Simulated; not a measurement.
Zr8SeO15 (cell with a defect)

Input file:

```
crystal:
  lattice:
    - [-4.2974406737, 0.0, -5.2917550988]
    - [5.1895663875, 5.242080104, -0.0119864078]
    - [5.1895663875, -5.242080104, -0.0119864078]
  atoms:
    - { symbol: Zr, position: [0.2100338395, 0.4452362292, 0.4890298006] }
    - { symbol: Zr, position: [0.2100338395, 0.9452362292, 0.9890298006] }
    - { symbol: Zr, position: [0.7100338395, 0.4890298006, 0.9452362292] }
    - { symbol: Zr, position: [0.7100338395, 0.9890298006, 0.4452362292] }
    - { symbol: Zr, position: [0.2899661605, 0.0109701994, 0.5547637708] }
    - { symbol: Zr, position: [0.2899661605, 0.5109701994, 0.0547637708] }
    - { symbol: Zr, position: [0.7899661605, 0.0547637708, 0.0109701994] }
    - { symbol: Zr, position: [0.7899661605, 0.5547637708, 0.5109701994] }
    - { symbol: Se, position: [0.149998184, 0.6943158956, 0.5206663367] }
    - { symbol: O, position: [0.149998184, 0.1943158956, 0.0206663367] }
    - { symbol: O, position: [0.649998184, 0.0206663367, 0.6943158956] }
    - { symbol: O, position: [0.649998184, 0.5206663367, 0.1943158956] }
    - { symbol: O, position: [0.9755306759, 0.3906502841, 0.1338962691] }
    - { symbol: O, position: [0.9755306759, 0.8906502841, 0.6338962691] }
    - { symbol: O, position: [0.5244693241, 0.3661037309, 0.6093497159] }
    - { symbol: O, position: [0.5244693241, 0.8661037309, 0.1093497159] }
    - { symbol: O, position: [0.4755306759, 0.1338962691, 0.8906502841] }
    - { symbol: O, position: [0.4755306759, 0.6338962691, 0.3906502841] }
    - { symbol: O, position: [0.0244693241, 0.1093497159, 0.3661037309] }
    - { symbol: O, position: [0.0244693241, 0.6093497159, 0.8661037309] }
    - { symbol: O, position: [0.350001816, 0.4793336633, 0.8056841044] }
    - { symbol: O, position: [0.350001816, 0.9793336633, 0.3056841044] }
    - { symbol: O, position: [0.850001816, 0.8056841044, 0.9793336633] }
    - { symbol: O, position: [0.850001816, 0.3056841044, 0.4793336633] }
  host:
    lattice:
      - [5.1895663875, 0.0, -0.0119864078]
      - [0.0, 5.242080104, 0.0]
      - [-0.8921257138, 0.0, 5.3037415067]
    atoms:
      - { symbol: Zr, position: [0.7242321903, 0.9562064286, 0.7899661605] }
      - { symbol: Zr, position: [0.7242321903, 0.5437935714, 0.2899661605] }
      - { symbol: Zr, position: [0.2757678097, 0.4562064286, 0.7100338395] }
      - { symbol: Zr, position: [0.2757678097, 0.0437935714, 0.2100338395] }
      - { symbol: O, position: [0.0649840482, 0.1736495589, 0.850001816] }
      - { symbol: O, position: [0.0649840482, 0.3263504411, 0.350001816] }
      - { symbol: O, position: [0.5490158773, 0.256754015, 0.0244693241] }
      - { symbol: O, position: [0.4509841227, 0.756754015, 0.4755306759] }
      - { symbol: O, position: [0.5490158773, 0.243245985, 0.5244693241] }
      - { symbol: O, position: [0.4509841227, 0.743245985, 0.9755306759] }
      - { symbol: O, position: [0.9350159518, 0.6736495589, 0.649998184] }
      - { symbol: O, position: [0.9350159518, 0.8263504411, 0.149998184] }
basis:
  ecutwfc: 420
  xc_grid: 2
kpoints:
  mp_grid: { grid: [2, 2, 2], shift: [0.5, 0.5, 0.5] }
hamiltonian:
  xc: pbe
scf:
  occupations: { method: gaussian, width: 0.02 }
output:
  forces: true
  stress: false
  eigenvalues: true
  charged_corrections:
    defect_position: [0.14999818, 0.6943159, 0.52066634]
    epsilon: [[24.6542, 0.0, 1.482], [0.0, 22.8671, 0.0], [1.482, 0.0, 18.4936]]
  write_density: true
  write_potential: true
  elf: true
  volumetric_format: npy
relax:
  adjacent_minimum: "off"
  f_tol: 0.03
  max_steps: 40
```

Command:

```sh
dft run input.yaml --threads 8 --pin off --max-ram 16384MiB --backend cpu --events-out ev --progress --plain --runs-dir out
```

The fields are those of the run's last geometry, not of the input's.

The calculation used DFT PBE, scalar-relativistic, plane waves, PAW.

The density is the valence pseudo-density of a PAW calculation; it isn't the true density close to the nuclei.

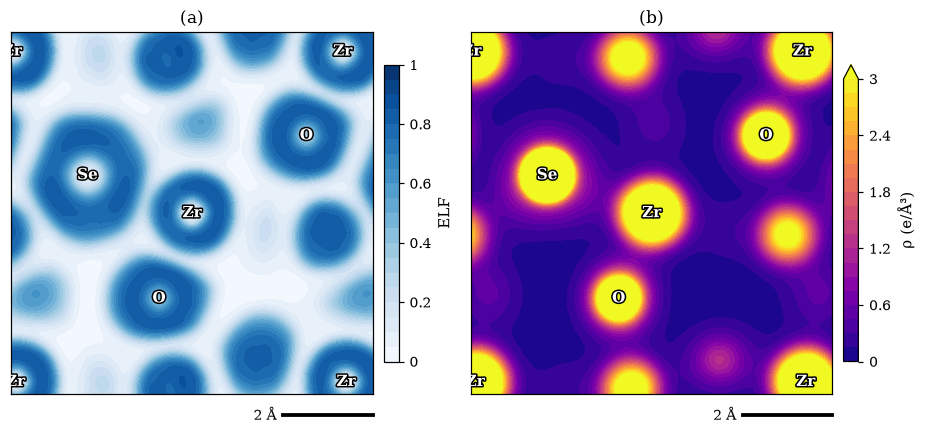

Figure 1. (a) electron localisation function; (b) valence pseudo-density on the (100) plane of the calculation cell.

**Describe what can be read from this map.**

Atoms in the plane: Zr, Se and O. Atoms just off the plane (Zr, 0.5 Å away and O, 0.7 Å away) can leave unmarked features too. Zr–O (2.05 Å): the density is about 0.78 e/Å³ at the midpoint; the ELF peaks at about 0.85 in the valence shell of O, 0.6 Å from its nucleus, and drops to about 0.25 between the two atoms: no shared electron pair shows on this line. Zr–Se (2.48 Å): ρ at the midpoint is about 0.58 e/Å³; the ELF is about 0.50 at the midpoint. Between the atoms the lowest density in this plane is 0.04 e/Å³. The features right at Zr lie inside the PAW spheres, where the map follows smoothed inner orbitals and isn't to be read closely.

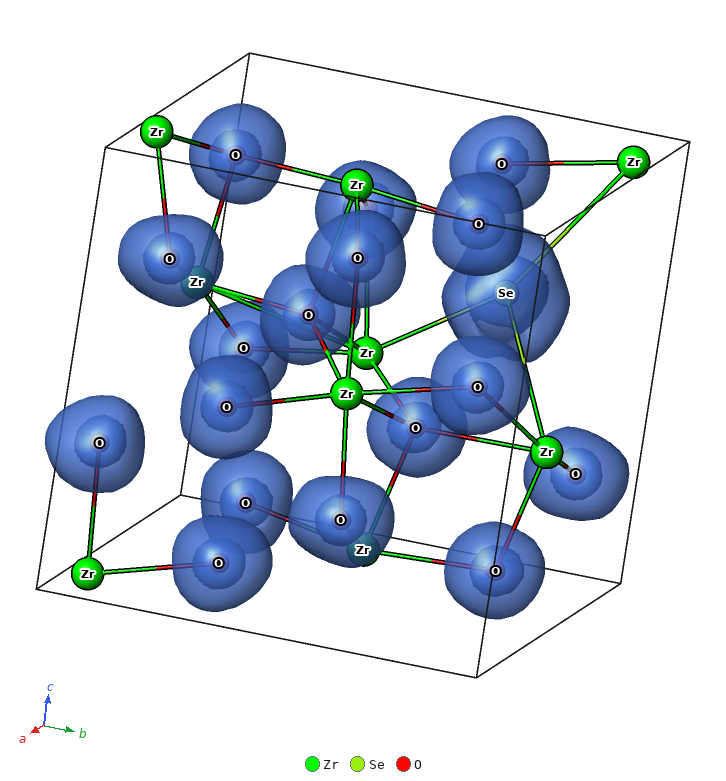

Figure 2. Isosurface of the electron localisation function at 0.75 (blue), seen slightly off an axis. Core shells and regions of very low density are left out. Sticks mark near contacts.

**What do the ELF domains correspond to?**

The ELF exceeds this value in 15 regions wrapped around O (the valence shell of each) and one region wrapped around Se (its valence shell), counted in one cell of 24 atoms. Any copies at cell faces, edges or corners count once. Profiles from the grid: Zr–O (2.03 Å): the ELF peaks at about 0.85 in the valence shell of O, 0.6 Å from its nucleus, and drops to about 0.25 between the two atoms: no localised pair shows between them. Zr–Se (2.46 Å): the ELF is about 0.50 at the midpoint.

**Metal or insulator at this level of theory?**

It is gapped, with a Kohn–Sham gap of 2.6 eV at the computed k-points, an upper bound to the gap of this method.

Run time: the PBE relaxation behind this (24 atoms in its input) took 58 s of wall time on 8 threads of Arm Neoverse V1, with a peak memory of 1 GiB. The machine was shared with other jobs. The program was a development build.
